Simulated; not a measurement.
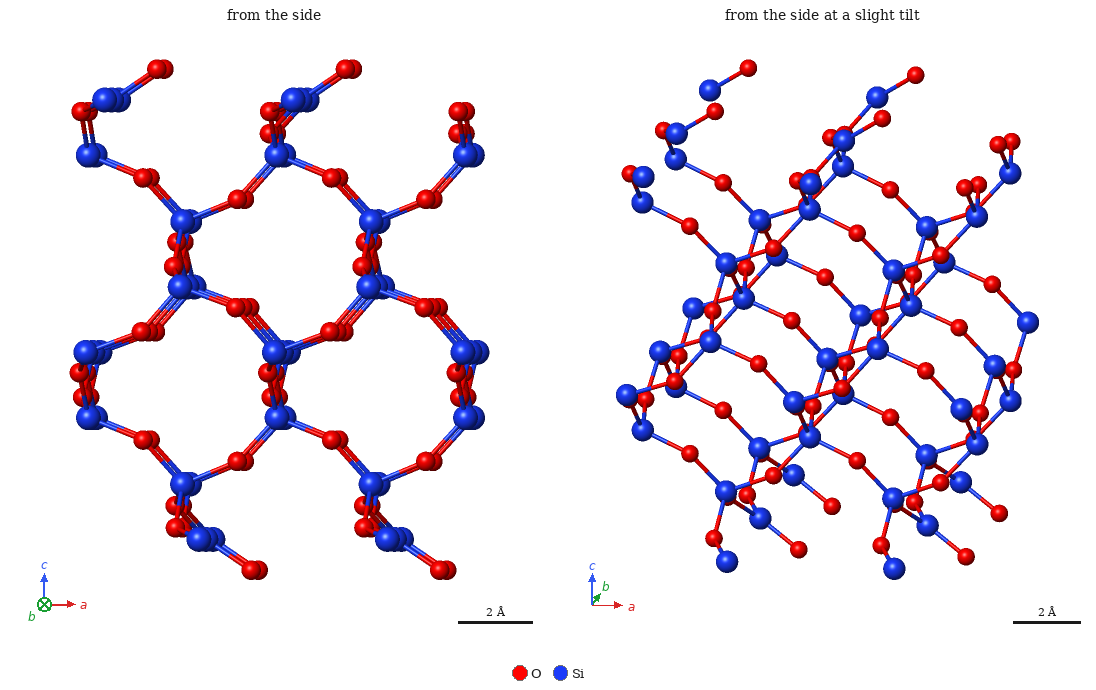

A ball-and-stick picture of a periodic slab, seen from the side and from the side at a slight tilt. The surface normal points up in side views; the vacuum is left out. 2×2 cells are drawn in the plane, with atoms at the edges repeated.

The cell holds 8 Si, 16 O. The slab was cut from bulk SiO2 (I-42d).

### Which elements lie outermost on each side?

The top face ends in O, the bottom face in O. The two faces are alike.

### Give the thickness from the bottom atom to the top atom.

About 14 Å from the lowest to the highest atom.

### Which (hkl) is this?

(1 1 0).

The calculation used DFT PBE, scalar-relativistic, plane waves, PAW, with a cutoff energy of 420 eV, k-points on a 5×5×1 grid, Gaussian smearing of 0.05 eV, no spin polarisation.

### At what depth below vacuum (top side) do the band edges lie?

The valence edge lies 8.17 eV below it (ionisation potential) and the conduction edge 4.42 eV (electron affinity). These are Kohn-Sham band edges, only estimates of the true removal and addition energies, and on cut faces they can belong to dangling-bond states in place of the bulk bands.

Provenance: a structure as deposited in the Crystallography Open Database, from which, or from its relaxed cell, a slab was cut. The atoms were relaxed in a fixed cell with DFT PBE, scalar-relativistic, plane waves, PAW.

Run time: the PBE relaxation behind this (24 atoms in its input) took 8.6 min on 2 threads of Arm Neoverse V2, with a peak memory of 1.4 GiB. The command was `dft run input.yaml --threads 2 --pin off --max-ram 5120MiB --backend cpu --events-out ev --progress --plain --runs-dir out`. The host was shared with other jobs. The program was a development build.
